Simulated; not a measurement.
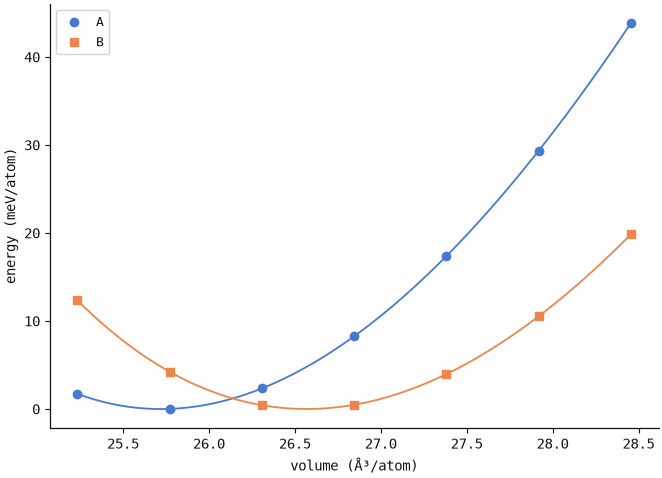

The figure compares two calculations of the energy against volume, each curve from its own zero. The first is for GaSe, space group R3m (No. 160).

The cell holds 4 atoms.

How it was computed, with an electronic-structure code: plane-wave DFT, no spin polarisation; energies at scaled volumes of the given cell, shape and fractions fixed, counted from the fit's minimum, third-order Birch-Murnaghan fit. Level: PBEsol.

- k mesh: 8×8×8
- occupations: Fermi–Dirac
- smearing width: 0.05 eV
- potentials: built-in PAW
- wave cutoff: 420 eV
- density cutoff: 1680 eV

In the second, the level changes from PBEsol to LDA.

Question: Which of A and B is the second calculation, and what did the change do?

Answer: A. The equilibrium volume falls from 26.57 to 25.72 Å³/atom (−3.2 %) and the bulk modulus rises from 53.8 to 58.3 GPa (+8.4 %).

For both, limits of the calculation: the atomic fractions, and in a volume scan the shape, are frozen while scaling, which makes layered, chain and framework solids too stiff.

V0 and the bulk modulus come from third-order Birch–Murnaghan fits.

Wall times with 4 atoms in the input: LDA single point (7 runs), 11 to 22 s each; PBEsol single point (7 runs), 12 to 25 s each; LDA equation of state, 1.7 min; PBEsol equation of state, 2.1 min. They ran on one thread of Intel Xeon at 2.3 GHz. This isn't a like-for-like benchmark. The hosts were shared, so the times are rough. The program was a development build.
